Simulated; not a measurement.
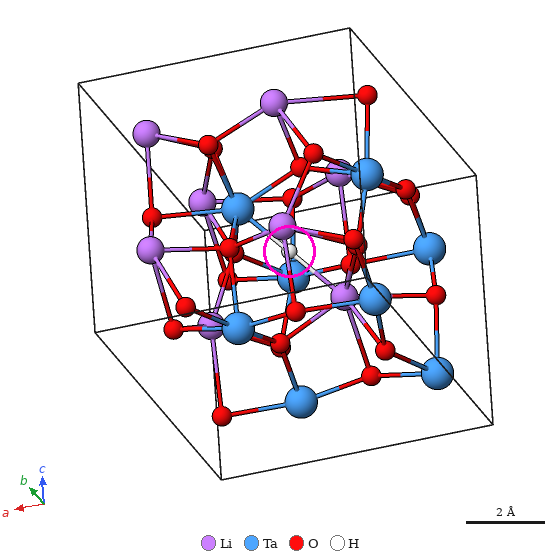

This ball-and-stick model is shown from a general direction. One supercell is framed, with atoms on its boundary repeated. The host is LiTaO3, in a cell of 40 sites, and the cell carries a charge of -1. A ring marks the defect's site.

Question: Where does the cell differ from the host, and how?

Answer: An interstitial hydrogen atom. It is bonded to one Li and one Ta in a nearly linear arrangement (about 1.8 Å to Li, 1.7 Å to Ta). Some metal-metal contacts may not be counted.

The atoms were relaxed in the host's cell with DFT PBE, scalar-relativistic, plane waves, PAW.

Time and hardware: the PBE relaxation behind this took 2.3 min on 4 threads of Intel Xeon Platinum 8259CL (Skylake/Cascade Lake). Shared machine; development build.
